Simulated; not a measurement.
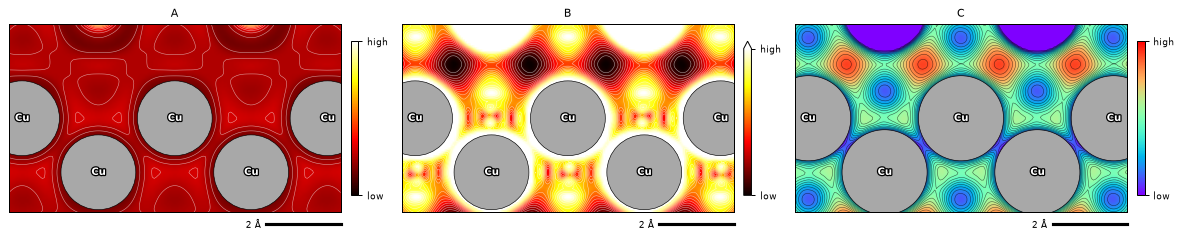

Cu: 3 fields on the (100) plane of the calculation cell, with unlabelled colour scales. Grey discs cover the atomic cores.

Space group P6₃/mmc; a cell that goes back to a database of computed crystals (as listed there, or changed since), not necessarily the ambient phase; computed without spin polarisation.

Method: DFT PBEsol, scalar-relativistic, plane waves, PAW.

### Match the panels to the quantities (electron localisation function, electrostatic potential energy of an electron and valence pseudo-density).

Panel A: electron localisation function. Panel B: valence pseudo-density. Panel C: electrostatic potential energy of an electron (low next to the atoms, rising into the space between them). From the grid: Cu–Cu (2.52 Å): ρ is about 0.29 e/Å³ halfway; the ELF is about 0.20 at the midpoint: no shared electron pair shows on this line.

Timing: the PBEsol single point behind this (4 atoms in its input) took 17 s (wall time) on one thread of AMD EPYC 7R43 (Zen 3), with a peak memory of 0.58 GiB. The host was shared with other jobs. The program was a development build.
